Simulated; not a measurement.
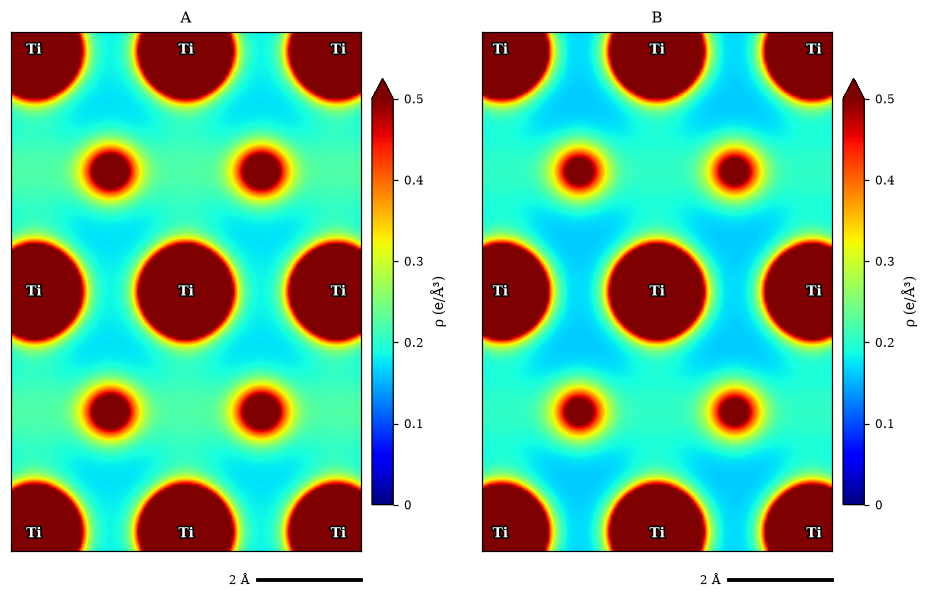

Ti. The valence charge density (pseudo) of two cells that differ in size and shape, on the (010) plane of each (indices in the axes of the calculation cell), at one length scale and on one colour scale: B has 18.7 Å³ an atom and A 17.7.

The calculation used DFT, PBE, PAW with the program's default frozen-core files, scalar-relativistic.

Core electrons are frozen (PAW), and the valence fields are smoothed inside the atomic spheres.

What does the compression do to the bonding and the properties?

Answer. From the larger cell to the smaller, one Ti–Ti contact goes from 3.04 to 2.95 Å, and the density at its midpoint from 0.17 to 0.18 e/Å³; the pressure goes from −7 to −1.6 GPa.

Timing: of two timed runs behind this (inputs of 2 atoms), the shorter took 2.1 s of wall time and the longer 7.8 s, on one thread of Intel Xeon 6975P-C (Granite Rapids). The hosts were shared with other jobs. The program was a development build.
